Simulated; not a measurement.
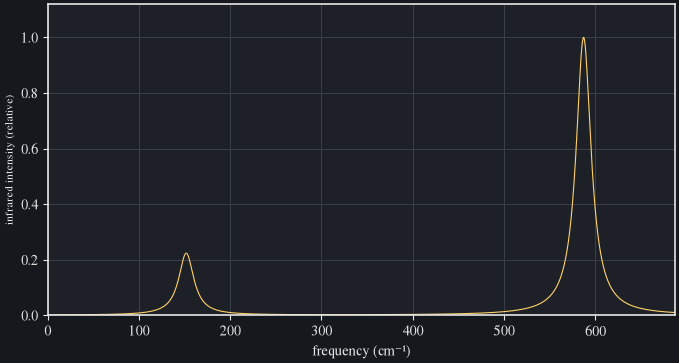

The figure shows the infrared spectrum of the zone-centre phonons for ScF₃, space group Pm-3m (No. 221). Lines are broadened by Lorentzians of 20 cm⁻¹ full width; the spectrum is scaled to its strongest line. These are zero-field (TO) frequencies; inactive modes don't show.

Starting cell:
```xyz
4
Lattice="3.8879 0.0000 0.0000 0.0000 3.8879 0.0000 0.0000 0.0000 3.8879" Properties=species:S:1:pos:R:3 pbc="T T T"
Sc    0.0000    0.0000    0.0000
F     1.9439    0.0000    0.0000
F     0.0000    1.9439    0.0000
F     0.0000    0.0000    1.9439
```

Calculation: infrared-active and silent optical phonons at the zone centre of an insulator with atoms at rest in the given cell, intensity summed over the level, zero macroscopic field, imaginary frequencies are negative, field response on a mesh refined by the program; PAW. Level: LDA, no spin polarisation.

- wave cutoff: 420 eV
- k mesh: 6×6×6
- occupations: fixed
- pressure: 8 GPa

### Which are the strongest infrared lines?

The strongest infrared line is at 587.1 cm⁻¹, followed by 151.9 (22 % of it).

The LDA phonon run behind this took 51 s of wall time on one thread of Arm Neoverse V1, with a peak memory of 0.61 GiB. Launch command: `dft run input.yaml --threads 1 --pin off --max-ram 3072MiB --backend cpu --events-out ev --progress --plain --runs-dir out`. The host was shared, so the time is rough. The program was a development build.
